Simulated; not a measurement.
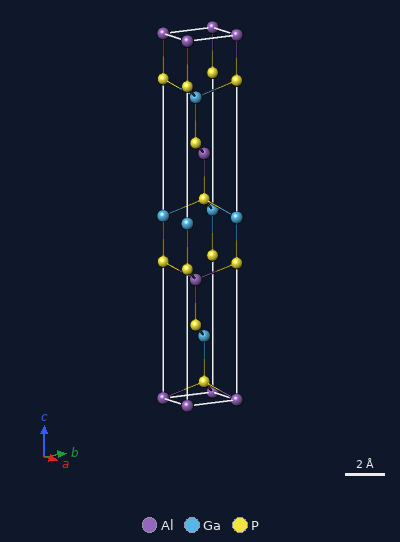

The starting structure (ball-and-stick view of the cell 3 times as large as that of the calculation, set on its symmetry axes, seen slightly off an axis). Near neighbours in the crystal (not all of them lie inside the picture): Al has 4 P at 2.40 Å; Ga has 4 P at 2.41 Å; P has 1 Al at 2.40 Å and 3 Ga at 2.41 Å; P has 3 Al at 2.40 Å and 1 Ga at 2.41 Å.

## Run report: AlGaP2, geometry relaxation

- system: AlGaP2 (R3m, 4 atoms in the cell)
- method: DFT, PBE, plane waves, PAW, no spin polarisation

The structure was made by swapping elements on the sites of another compound; it need not be a known phase.

### Output
```
basis.fft_grid_basis auto: the FFT boxes are laid along the combinations [[1, 0, -1], [0, 1, -1], [0, 0, 1]] of the cell's own vectors, 3.923, 3.923 and 6.793 Å long. The dense box has 27×27×48 points. Along the cell's own vectors, as sized, it would have 48×48×48, 3.16 times as many. Of the 6 symmetry operations that the crystal satisfies within crystal.symmetry.tolerance (time reversal apart; of a slab, those that keep its plane) the dense box along the cell's own vectors carries 6, and the one as laid loses 4 of those. basis.fft_grid_basis: typed keeps the cell's own vectors: state it where this run's energies or levels are differenced outside the engine with another run's, or held beside a run that keeps those vectors.
scf.n_extra_bands = 1 over 13 filled bands (N_el = 26.0): the run solves 14 bands
the run goes by scf.lower_state_search full: where its kind and settings allow, a search for a lower-energy state can add stability tests and further SCF calculations, which can take many times as long as the SCF (see the manual's entry of the key); standard usually adds fewer, off none
Engine: dft, aarch64-unknown-linux-gnu
Pseudopotentials: kind: paw
Pseudopotential: Al, paw, valence charge 3, recommended cutoff 420 eV (normal), Al.paw
Pseudopotential: Ga, paw, valence charge 13, recommended cutoff 420 eV (normal), Ga.paw
Pseudopotential: P, paw, valence charge 5, recommended cutoff 420 eV (normal), P.paw
Functional definition: PBE
  parameter kappa = 0.804
  parameter beta = 0.06672455060314922
  exchange = pbe_x(kappa = kappa, mu = beta*pi^2/3)
  correlation = pbe_c(beta = beta)
Crystal: 4 atoms, lattice volume = 85.334 Å³
Basis set: ecut = 420 eV, 1701 PW (Γ), FFT grids on a1−a3, a2−a3, a3, exchange–correlation on 54×54×96 points (8 copies of the dense FFT grid, shifted against one another)
Bands: 14, of which v1, the nominal top of the filled ones, is band 13 counted from 1 (12 counted from 0)
Symmetry: 6 space group operations
Space group: R3m (ITA 160), of the structure as read, at distance tolerance 4.4e-5 Å
k-points: 189 of 1728 (time reversal used)
Non-local potential: Al, projectors of the file, l = 0: 2, l = 1: 2, l = 2: 1
Non-local potential: Ga, projectors of the file, l = 0: 2, l = 1: 2, l = 2: 3, l = 3: 1
Non-local potential: P, projectors of the file, l = 0: 2, l = 1: 2, l = 2: 2
PAW form: soft (Blöchl's): semilocal exchange-correlation on the pseudo side does not see the compensation charge
PAW one-centre angular grid: Al, 110 points (default); XC on 64 Gauss nodes
PAW one-centre angular grid: Ga, 590 points (default); XC on 64 Gauss nodes
PAW one-centre angular grid: P, 110 points (default); XC on 64 Gauss nodes
Initial density: superposition of atomic densities (neutral atoms: chi_scale 0, normalization atom), corrected by the library's trained network
Initial wavefunctions: pseudopotential atomic-orbital guess
Functional: x = pbe(κ = 0.804, μ = 0.2195149727645171), c = pbe(β = 0.06672455060314922)
SCF iter   1: F=—  HF=-5833.988435 eV  |F-HF|=—  |Δ(HF+E_count)|=         —  Δρ=1.51e-3  dr2=3.97e-3  ethr=1.77e-3  ⟨swp⟩=7.0  Hψ=16984  notcnv=0
preconditioner: auto → none  [insulator: Δε(μ)=1.617 eV  Ē_g=11.027 eV  σ=0.020 eV  W_gap=1.00  n_scr=16 (ndim 8)  ℏωp=20.5 eV  f_vac=0.000  D(μ)=0.00/eV (n_scr^D=0)  ε∞_Penn≈4.5]
SCF iter   2: F=—  HF=-5833.985570 eV  |F-HF|=—  |Δ(HF+E_count)|=   2.86e-3  Δρ=7.39e-4  dr2=6.78e-4  ethr=1.53e-5  ⟨swp⟩=3.0  Hψ=7416  notcnv=0
SCF iter   3: F=—  HF=-5833.985496 eV  |F-HF|=—  |Δ(HF+E_count)|=   7.45e-5  Δρ=2.96e-4  dr2=1.33e-4  ethr=2.61e-6  ⟨swp⟩=2.0  Hψ=5132  notcnv=0
SCF iter   4: F=—  HF=-5833.985533 eV  |F-HF|=—  |Δ(HF+E_count)|=   3.77e-5  Δρ=1.57e-4  dr2=4.36e-5  ethr=5.11e-7  ⟨swp⟩=2.0  Hψ=3811  notcnv=0
SCF iter   5: F=—  HF=-5833.985558 eV  |F-HF|=—  |Δ(HF+E_count)|=   2.44e-5  Δρ=5.42e-5  dr2=2.59e-6  ethr=1.68e-7  ⟨swp⟩=3.0  Hψ=5525  notcnv=0
SCF iter   6: F=—  HF=-5833.985561 eV  |F-HF|=—  |Δ(HF+E_count)|=   3.29e-6  Δρ=1.64e-5  dr2=1.92e-7  ethr=9.96e-9  ⟨swp⟩=2.0  Hψ=4134  notcnv=0
SCF iter   7: F=-5833.985561 eV  HF=-5833.985561 eV  |F-HF|=1.35e-8  |Δ(HF+E_count)|=   3.77e-7  Δρ=5.34e-6  dr2=3.19e-8  ethr=3.85e-10  ⟨swp⟩=6.9  Hψ=13958  notcnv=0
SCF 1 converged in 7 iterations: F = -5833.985561 eV  dr2 = 3.19e-8
  greatest PAW one-centre occupation: 0.994 electrons in one spin orbital (limit 2), on the Ga atom at site 1 (counted from 0), in its partial waves of l = 2
relax step   1: F+E_penalty+E_count = -5833.98556147 eV  Δ(F+E_penalty+E_count) = +0.000e0 eV  max|allowed force component| = 2.029e-2 eV/Å  Δτ_max = 0.0000 Å  P = -1.614 GPa  Ω = 85.334 Å³  (7 SCF iters, dr2 threshold 1.00e-7 eV, accepted)
Crystal: 4 atoms, lattice volume = 83.951 Å³
Initial density: handed on by an earlier stage of this run
Initial wavefunctions: those handed on with the density
iter 1 solved again at ethr=4.07e-6 eV; its pass at ethr=3.10e-3 eV (dr2=1.06e-3 eV) is discarded
SCF iter   1: F=—  HF=-5833.994847 eV  |F-HF|=—  |Δ(HF+E_count)|=         —  Δρ=8.51e-4  dr2=1.01e-3  ethr=4.07e-6  ⟨swp⟩=2.0  Hψ=19309  notcnv=0
preconditioner: auto → none  [insulator: Δε(μ)=1.629 eV  Ē_g=11.078 eV  σ=0.020 eV  W_gap=1.00  n_scr=16 (ndim 8)  ℏωp=20.7 eV  f_vac=0.000  D(μ)=0.00/eV (n_scr^D=0)  ε∞_Penn≈4.5]
SCF iter   2: F=—  HF=-5833.994602 eV  |F-HF|=—  |Δ(HF+E_count)|=   2.45e-4  Δρ=3.38e-4  dr2=1.50e-4  ethr=3.90e-6  ⟨swp⟩=2.0  Hψ=4135  notcnv=0
SCF iter   3: F=—  HF=-5833.994618 eV  |F-HF|=—  |Δ(HF+E_count)|=   1.53e-5  Δρ=1.77e-4  dr2=6.67e-5  ethr=5.76e-7  ⟨swp⟩=3.0  Hψ=5768  notcnv=0
SCF iter   4: F=—  HF=-5833.994608 eV  |F-HF|=—  |Δ(HF+E_count)|=   9.53e-6  Δρ=6.33e-5  dr2=9.71e-6  ethr=2.56e-7  ⟨swp⟩=2.2  Hψ=4149  notcnv=0
SCF iter   5: F=-5833.994607 eV  HF=-5833.994607 eV  |F-HF|=1.05e-7  |Δ(HF+E_count)|=   7.98e-7  Δρ=2.03e-5  dr2=3.46e-7  ethr=1.54e-9  ⟨swp⟩=5.3  Hψ=15805  notcnv=0
SCF 2 converged in 5 iterations: F = -5833.994607 eV  dr2 = 3.46e-7
relax step   2: F+E_penalty+E_count = -5833.99460740 eV  Δ(F+E_penalty+E_count) = -9.046e-3 eV  max|allowed force component| = 3.186e-3 eV/Å  Δτ_max = 0.0018 Å  P = -0.382 GPa  Ω = 83.951 Å³  energy of the carried Pulay correction = +2.816e-4 eV  (5 SCF iters, dr2 threshold 4.00e-7 eV, accepted)
Crystal: 4 atoms, lattice volume = 83.531 Å³
Basis set: ecut = 420 eV, 1665 PW (Γ), FFT grids on a1−a3, a2−a3, a3, exchange–correlation on 54×54×96 points (8 copies of the dense FFT grid, shifted against one another)
iter 1 solved again at ethr=3.77e-7 eV; its pass at ethr=3.10e-3 eV (dr2=9.80e-5 eV) is discarded
SCF iter   1: F=—  HF=-5833.995175 eV  |F-HF|=—  |Δ(HF+E_count)|=         —  Δρ=2.63e-4  dr2=9.23e-5  ethr=3.77e-7  ⟨swp⟩=3.0  Hψ=19294  notcnv=0
preconditioner: auto → none  [insulator: Δε(μ)=1.620 eV  Ē_g=11.094 eV  σ=0.020 eV  W_gap=1.00  n_scr=16 (ndim 8)  ℏωp=20.7 eV  f_vac=0.000  D(μ)=0.00/eV (n_scr^D=0)  ε∞_Penn≈4.5]
SCF iter   2: F=—  HF=-5833.995182 eV  |F-HF|=—  |Δ(HF+E_count)|=   6.40e-6  Δρ=1.06e-4  dr2=1.25e-5  ethr=3.55e-7  ⟨swp⟩=2.0  Hψ=4148  notcnv=0
SCF iter   3: F=—  HF=-5833.995183 eV  |F-HF|=—  |Δ(HF+E_count)|=   1.19e-6  Δρ=5.21e-5  dr2=6.87e-6  ethr=4.80e-8  ⟨swp⟩=3.0  Hψ=5724  notcnv=0
SCF iter   4: F=—  HF=-5833.995182 eV  |F-HF|=—  |Δ(HF+E_count)|=   9.41e-7  Δρ=1.98e-5  dr2=1.01e-6  ethr=2.64e-8  ⟨swp⟩=2.3  Hψ=4307  notcnv=0
SCF iter   5: F=-5833.995182 eV  HF=-5833.995182 eV  |F-HF|=1.81e-8  |Δ(HF+E_count)|=   5.65e-8  Δρ=6.29e-6  dr2=3.04e-8  ethr=1.42e-9  ⟨swp⟩=6.5  Hψ=13467  notcnv=0
SCF 3 converged in 5 iterations: F = -5833.995182 eV  dr2 = 3.04e-8
relax step   3: F+E_penalty+E_count = -5833.99518181 eV  Δ(F+E_penalty+E_count) = -5.744e-4 eV  max|allowed force component| = 1.936e-3 eV/Å  Δτ_max = 0.0003 Å  P = +0.014 GPa  Ω = 83.531 Å³  energy of the carried Pulay correction = +3.682e-4 eV  (5 SCF iters, dr2 threshold 3.69e-7 eV, accepted)
Initial wavefunctions: pseudopotential atomic-orbital guess (no wavefunctions were taken with the density)
iter 1 solved again at ethr=1.41e-7 eV; its pass at ethr=3.10e-3 eV (dr2=3.67e-5 eV) is discarded
SCF iter   1: F=—  HF=-5833.994809 eV  |F-HF|=—  |Δ(HF+E_count)|=         —  Δρ=1.85e-5  dr2=9.12e-8  ethr=1.41e-7  ⟨swp⟩=4.0  Hψ=26771  notcnv=0
preconditioner: auto → none  [insulator: Δε(μ)=1.619 eV  Ē_g=11.094 eV  σ=0.020 eV  W_gap=1.00  n_scr=16 (ndim 8)  ℏωp=20.7 eV  f_vac=0.000  D(μ)=0.00/eV (n_scr^D=0)  ε∞_Penn≈4.5]
SCF iter   2: F=—  HF=-5833.994835 eV  |F-HF|=—  |Δ(HF+E_count)|=   2.67e-5  Δρ=1.62e-5  dr2=1.02e-7  ethr=3.51e-10  ⟨swp⟩=3.0  Hψ=5893  notcnv=0
SCF iter   3: F=—  HF=-5833.994835 eV  |F-HF|=—  |Δ(HF+E_count)|=   7.01e-8  Δρ=3.90e-6  dr2=2.90e-8  ethr=3.51e-10  ⟨swp⟩=2.0  Hψ=5103  notcnv=0
SCF iter   4: F=—  HF=-5833.994835 eV  |F-HF|=—  |Δ(HF+E_count)|=   1.01e-9  Δρ=1.50e-6  dr2=1.01e-8  ethr=1.12e-10  ⟨swp⟩=2.0  Hψ=5103  notcnv=0
SCF iter   5: F=-5833.994835 eV  HF=-5833.994835 eV  |F-HF|=1.04e-10  |Δ(HF+E_count)|=   1.97e-9  Δρ=4.22e-7  dr2=1.44e-10  ethr=1.00e-12  ⟨swp⟩=4.8  Hψ=14098  notcnv=0
SCF 4 converged in 5 iterations: F = -5833.994835 eV  dr2 = 1.44e-10
relax step   4: F+E_penalty+E_count = -5833.99483527 eV  Δ(F+E_penalty+E_count) = +3.465e-4 eV  max|allowed force component| = 1.985e-3 eV/Å  Δτ_max = 0.0000 Å  P = +0.010 GPa  Ω = 83.531 Å³  stress off target by 1.21e-2 GPa  SCF on the basis re-selected at this cell (its energy is not comparable with the rows above)  (5 SCF iters)
```

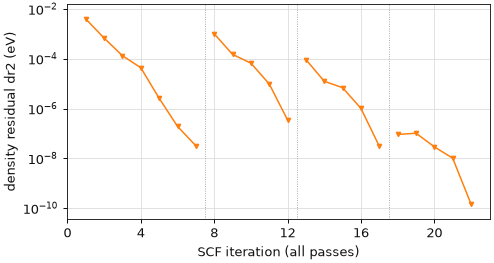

Convergence of the self-consistent field: density residual dr2 against the SCF iteration. The dotted lines part the SCF passes of the relaxation: geometry steps, rejected trials and re-solves on a re-selected basis. The passes take 7, 5, 5 and 5 iterations.

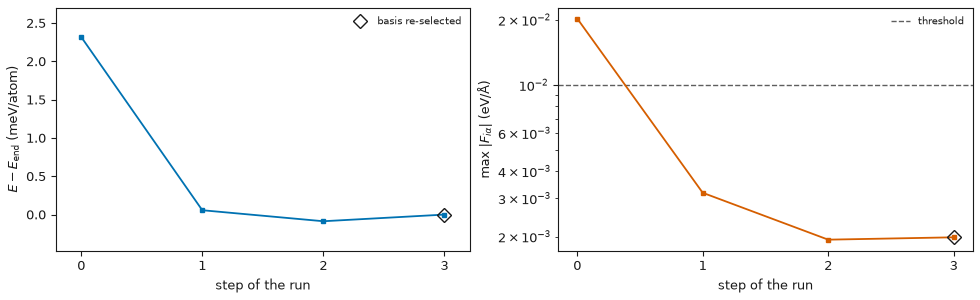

Progress of the relaxation, step by step (the first geometry is step 0 here and step 1 in the log).

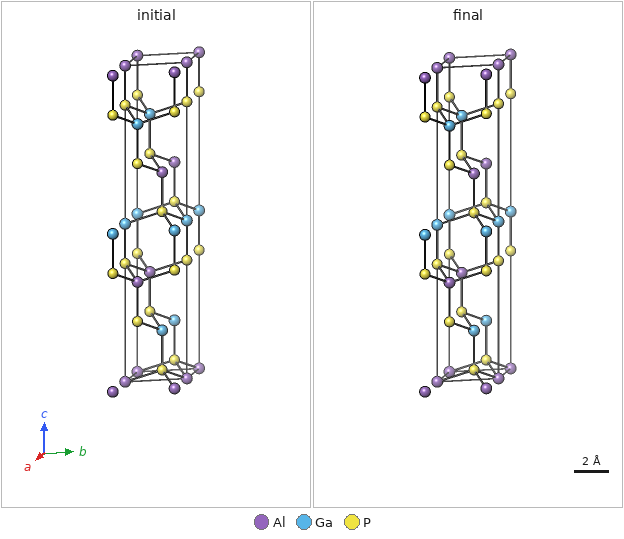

Before (left) and after (right) the relaxation, at one scale (ball-and-stick view of the cell 3 times as large as that of the calculation, set on its symmetry axes, repeated 2 × 1 × 1, seen slightly off an axis). Over 2 geometry steps the energy falls by 2.4 meV per atom. The largest force component goes from 0.02 to 0.002 eV/Å. The pressure goes from −1.61 to 0.01 GPa. No atom moves by more than 0.005 Å relative to the cell. The volume changes by −2.1 %, with a = b 3.923 → 3.895 Å (−0.7 %), c 19.212 → 19.077 Å (−0.7 %). Among the contacts that change: Ga2–P3 2.405 → 2.387 Å, Al1–P3 2.400 → 2.383 Å. The space group stays R3m (No. 160). A last SCF at the same geometry on a re-selected plane-wave basis shifts the energy by +0.1 meV per atom. (Atoms are counted from 1 in the order of the input.)

```
basis re-selected at this cell: Δ(F+E_penalty+E_count) = +3.465e-4 eV, ΔP = -0.004 GPa vs the last step (what re-selecting the basis moved, of the pressure what is left beyond the Pulay correction that the steps carried, after the strain that the cell walked since its last selection, with what the two solves' SCF thresholds leave and, on support functions, any second-order correction that the steps lacked; it is no measure of the basis error at this ecutwfc). This SCF's stress stands 1.21e-2 GPa from its target on what of the cell is left free (relax.cell.stress_tol is 1.00e-1 GPa) and its largest allowed force component is 1.99e-3 eV/Å (relax.f_tol is 1.00e-2 eV/Å): within both
SCF converged after 5 iterations
Free energy (F): -5833.994835 eV
Harris-Foulkes:  -5833.994835 eV  (|F-HF|=1.04e-10)
Internal energy: -5833.994835 eV  (E = F + TS)
E sigma→0 (E₀):  -5833.994835 eV
Fermi energy:    6.567418 eV
--- Per-component energies (eV) ---
  E_band       = -68.046940
  E_kinetic    = 278.452372
  E_local      = -2666.280859  (includes V_loc(G=0)·N_el)
  E_nonlocal   = 503.394161
  E_hartree    = 1227.662557
  E_xc         = -231.508271
  E_vxc        = -208.025822  (∫ρ·V_xc dr)
  E_paw        = -3595.544536  (= ΣΔE_a)
  E_vpaw       = -430.911596  (= ΣTr[D̂ρ^β])
  E_aug_tail   = -0.000096  (compensation charges beyond the density's cutoff)
  E_ewald      = -1350.170163
  E_smearing   = -0.000000  (= −TS)
  E_closure    = -0.000000  (closes the sum)
  Σ components = -5833.994835   (vs F -5833.994835, Δ=0.00e0)
--- Forces (eV/Å), atoms counted from 1 ---
  atom   1  Al     0.00000000     0.00000000     0.00150334
  atom   2  Ga     0.00000000     0.00000000    -0.00198515
  atom   3  P      0.00000000    -0.00000000     0.00146391
  atom   4  P     -0.00000000     0.00000000    -0.00098147
  max |Σ_I F_I| component: 6.29e-7 eV/Å
--- Stress (GPa, compression-positive) ---
        0.012079       0.000000       0.000000
        0.000000       0.012079       0.000000
        0.000000       0.000000       0.006838
  P = ⅓ Tr σ = 0.0103 GPa (0.103 kbar)
--- Band table (eV; the first three rows and the last of 189) ---
  k-point 0: bands = ["-8.5659", "-8.5174", "-8.5174", "-8.4411", "-8.4411", "-6.0789", "-4.2555", "-0.1895", "4.8146", "4.8146", "5.7316", "5.7581", "5.7581", "7.5000"]
  k-point 1: bands = ["-8.5658", "-8.5193", "-8.5151", "-8.4423", "-8.4408", "-6.0041", "-4.2070", "-0.1314", "4.3055", "4.7291", "5.1129", "5.5986", "5.6341", "8.0457"]
  k-point 2: bands = ["-8.5672", "-8.5224", "-8.5091", "-8.4455", "-8.4398", "-5.7837", "-4.0704", "0.0234", "3.3305", "3.9958", "4.5205", "5.2251", "5.3281", "8.6260"]
  k-point 188: bands = ["-8.5669", "-8.5174", "-8.5174", "-8.4410", "-8.4410", "-5.5563", "-5.1848", "1.9964", "2.5766", "5.0598", "5.0598", "5.3615", "5.3615", "8.0380"]
--- Relaxed structure (3 steps of the walk, 3 accepted, 1 SCFs on fresh bases) ---
  F+E_penalty+E_count = -5833.99483527 eV   max|allowed force component| = 1.985e-3 eV/Å   (the final SCF, on the basis selected at the relaxed cell)
  cell:  # Å, volume = 83.5307 Å³
    - [1.947318537178279, 1.1242848816378288, 6.358892900855395]
    - [-1.947318537178279, 1.1242848816378288, 6.358892900855395]
    - [-2.6418516886574644e-34, -2.2485697632756567, 6.358892900855395]
  atoms:
    - { symbol: Al, position: [0.9998232973116012, 0.9998232973116012, 0.9998232973116014] }
    - { symbol: Ga, position: [0.5000925821070665, 0.5000925821070665, 0.5000925821070665] }
    - { symbol: P, position: [0.12473655149921213, 0.12473655149921213, 0.12473655149921214] }
    - { symbol: P, position: [0.62534856898212, 0.62534856898212, 0.6253485689821199] }
```

### Trajectory as extended XYZ (Å, eV, eV/Å), 4 frames, from step=1 to step=4
```
4
Lattice="1.9613 1.1323 6.4041 -1.9613 1.1323 6.4041 0.0000 -2.2647 6.4041" Properties=species:S:1:pos:R:3:forces:R:3 step=1 energy=-5833.98556 pressure_GPa=-1.61
Al    0.0000    0.0000   19.2072    0.0000   0.0000   0.0203
Ga    0.0000    0.0000    9.6093    0.0000   0.0000  -0.0172
P     0.0000    0.0000    2.3946    0.0000   0.0000   0.0162
P     0.0000    0.0000   12.0165    0.0000   0.0000  -0.0193
4
Lattice="1.9507 1.1262 6.3691 -1.9507 1.1262 6.3691 0.0000 -2.2524 6.3691" Properties=species:S:1:pos:R:3:forces:R:3 step=2 energy=-5833.99461 pressure_GPa=-0.38
Al    0.0000    0.0000   19.1038    0.0000   0.0000   0.0003
Ga    0.0000    0.0000    9.5551    0.0000   0.0000   0.0011
P     0.0000    0.0000    2.3832    0.0000   0.0000   0.0018
P     0.0000    0.0000   11.9490    0.0000   0.0000  -0.0032
4
Lattice="1.9473 1.1243 6.3589 -1.9473 1.1243 6.3589 0.0000 -2.2486 6.3589" Properties=species:S:1:pos:R:3:forces:R:3 step=3 energy=-5833.99518 pressure_GPa=0.01
Al    0.0000    0.0000   19.0733    0.0000   0.0000   0.0015
Ga    0.0000    0.0000    9.5401    0.0000   0.0000  -0.0019
P     0.0000    0.0000    2.3796    0.0000   0.0000   0.0015
P     0.0000    0.0000   11.9296    0.0000   0.0000  -0.0010
4
Lattice="1.9473 1.1243 6.3589 -1.9473 1.1243 6.3589 0.0000 -2.2486 6.3589" Properties=species:S:1:pos:R:3:forces:R:3 step=4 energy=-5833.99484 pressure_GPa=0.01
Al    0.0000    0.0000   19.0733    0.0000   0.0000   0.0015
Ga    0.0000    0.0000    9.5401    0.0000   0.0000  -0.0020
P     0.0000    0.0000    2.3796    0.0000   0.0000   0.0015
P     0.0000    0.0000   11.9296    0.0000   0.0000  -0.0010
```

This output came from the following input.

### Input file
```yaml
crystal:
  lattice:
    - [1.9612714874, 1.1323406212, 6.4040918364]
    - [-1.9612714874, 1.1323406212, 6.4040918364]
    - [0.0, -2.2646812424, 6.4040918364]
  atoms:
    - { symbol: Al, position: [0.9997345872, 0.9997345872, 0.9997345872] }
    - { symbol: Ga, position: [0.5001661656, 0.5001661656, 0.5001661656] }
    - { symbol: P, position: [0.124638629, 0.124638629, 0.124638629] }
    - { symbol: P, position: [0.6254616181, 0.6254616181, 0.6254616181] }
basis:
  ecutwfc: 420
kpoints:
  mp_grid: { grid: [12, 12, 12] }
hamiltonian:
  xc: pbe
scf:
  occupations: { method: gaussian, width: 0.02 }
  lower_state_search: full
  n_extra_bands: 1
output:
  forces: true
  eigenvalues: true
  stress: true
relax:
  adjacent_minimum: "off"
  f_tol: 0.01
  max_steps: 60
  cell: { stress_tol: 0.1 }
```

Launch command:
```bash
dft run input.yaml --threads 1 --pin off --max-ram 2560MiB --backend cpu --events-out ev --progress --plain --runs-dir out
```

### Key numbers

```csv
quantity,value
outcome,converged
space group (tolerance 0.01 Å),R3m (160)
electrons treated,26
free energy,−5833.9948 eV
Fermi energy,6.567 eV
gap on the k-point mesh,1.62 eV
pressure,0.01 GPa
final volume,83.53 Å³
largest force (length of the vector) at the end,0.002 eV/Å
final cell,"a = 6.745 Å, b = 6.745 Å, c = 6.745 Å, α = 33.56°, β = 33.56°, γ = 33.56°"
hardware,"1 thread of Arm Neoverse V1, 24 GiB of memory available, shared host"
wall time,2.1 min
peak memory,0.56 GiB
```

Settings chosen away from the usual ones: scf.lower_state_search set to full; scf.n_extra_bands set to 1. Warnings of the run: the state was not tested for a lower one.
